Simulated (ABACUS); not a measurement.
System: diamond-type Ge, space group Fd-3m, 2 atoms in the primitive cell.

```xyz
2
Lattice="0.0000 2.8289 2.8289 2.8289 0.0000 2.8289 2.8289 2.8289 0.0000" Properties=species:S:1:pos:R:3 pbc="T T T"
Ge    1.4145    1.4145    1.4145
Ge    0.0000    0.0000    0.0000
```

Level of theory: TM, SG15 ONCV 1.2 PBE, no spin polarisation, no spin-orbit coupling, 1238 eV cutoff, Fermi-Dirac smearing of 0.05 eV; code ABACUS 3.10.1.

Predict the main features of the band structure. The path is Γ–X–W–K–Γ–L–U–W–L–K|U–X.

The material is gapped. The gap along this path is 0.27 eV, from the valence-band top at Γ to the conduction-band bottom at L; the smallest direct gap, at Γ, is only slightly larger at 0.29 eV. At Γ the lowest conduction band lies only 0.02 eV higher. Three bands meet at the valence-band top at Γ: it is triply degenerate (spin aside). The direct gaps are 0.29 eV at Γ, 3.77 eV at X and 3.75 eV at U.

The density is read from an earlier self-consistent run, whose mesh may be coarse. The potentials were made for another functional. Spin-orbit coupling is left out, which matters for Ge.

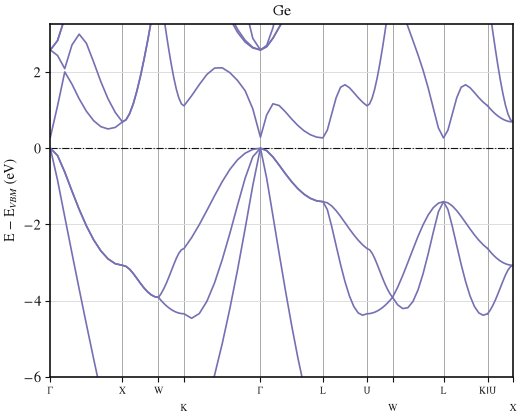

Band structure. Energies are counted from the top of the valence band.

Timing: the ABACUS run behind this (2 atoms in its input, one SCF iteration) took 39 s of wall time on 4 MPI ranks of Intel Xeon 6975P-C (Granite Rapids). Command: `OMP_NUM_THREADS=1 mpirun -np 4 abacus > log`. The host was shared with other jobs, which can slow a run.
